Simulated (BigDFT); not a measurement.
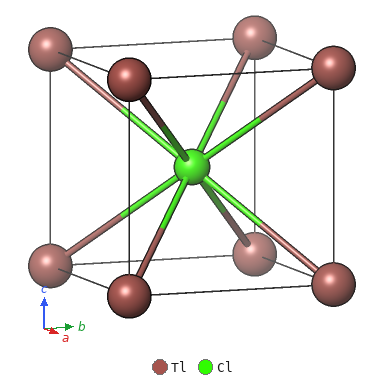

System: TlCl, space group Pm-3m (No. 221). The picture shows the conventional cell.

Input file:
```
dft:
  hgrids: [0.45305, 0.45305, 0.45305]
  rmult: [10.0, 8.0]
  ixc: PBE
  gnrm_cv: 3.e-05
  ncong: 2
  idsx: 6
  itermax: 80
  nrepmax: 2
kpt:
  method: mpgrid
  ngkpt: [6, 6, 6]
posinp:
  units: angstroem
  cell: [3.834, 3.834, 3.834]
  positions:
  - {Tl: [0.0, 0.0, 0.0]}
  - {Cl: [1.917, 1.917, 1.917]}
```

Launched with:
```bash
OMP_NUM_THREADS=1 bigdft
```

Method: DFT in wavelets with pseudopotentials, no spin polarisation; energies at scaled volumes of the given cell, shape and fractions fixed, counted from the fit's minimum, third-order Birch-Murnaghan fit (BigDFT 1.9.6). Level: PBE.

- k mesh: 6×6×6
- occupations: fixed
- potentials: GTH PBE
- program settings: supercell 1,0,0,0,1,0,0,0,1, grid points 16,16,16

Predict the energy and pressure against volume. The volume takes the values 26.49, 27.05, 27.62, 28.18, 28.74, 29.31, 29.87 Å³/atom.

A third-order Birch–Murnaghan fit gives V0 = 29.51 Å³/atom, B0 = 23.2 GPa and B′ = 5.0. The energy is 27.77 meV/atom at volume 26.49 Å³/atom and 0.32 meV/atom at 29.87 Å³/atom; the lowest computed point is at volume 29.31 Å³/atom (0.10 meV/atom), and no other minimum shows. The pressure falls from 3.29 GPa at volume 26.49 Å³/atom to −0.28 GPa at 29.87 Å³/atom, and changes sign near 29.51 Å³/atom.

```tsv
volume (Å³/atom)	energy (meV/atom)	pressure (GPa)
26.49	27.77	3.29
27.05	17.61	2.51
27.62	10.03	1.82
28.18	4.75	1.20
28.74	1.51	0.65
29.31	0.10	0.16
29.87	0.32	-0.28
```

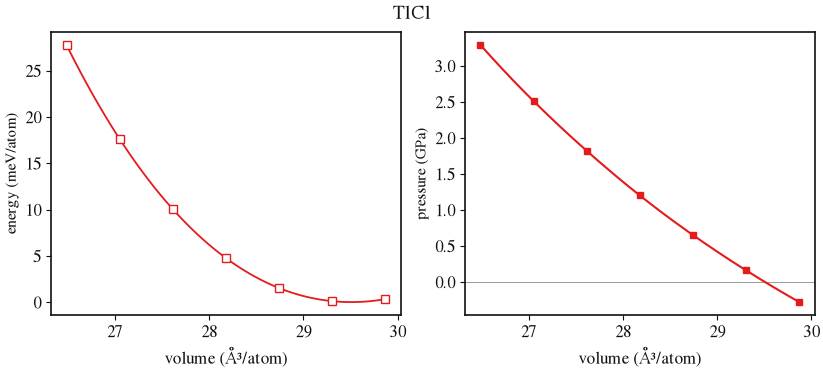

Limits of the calculation: spin-orbit coupling left out, heavy elements.

The PBE equation of state behind this took 14 min of wall time on one thread of Intel Xeon Platinum 8581C (Emerald Rapids). The host was shared with other jobs.
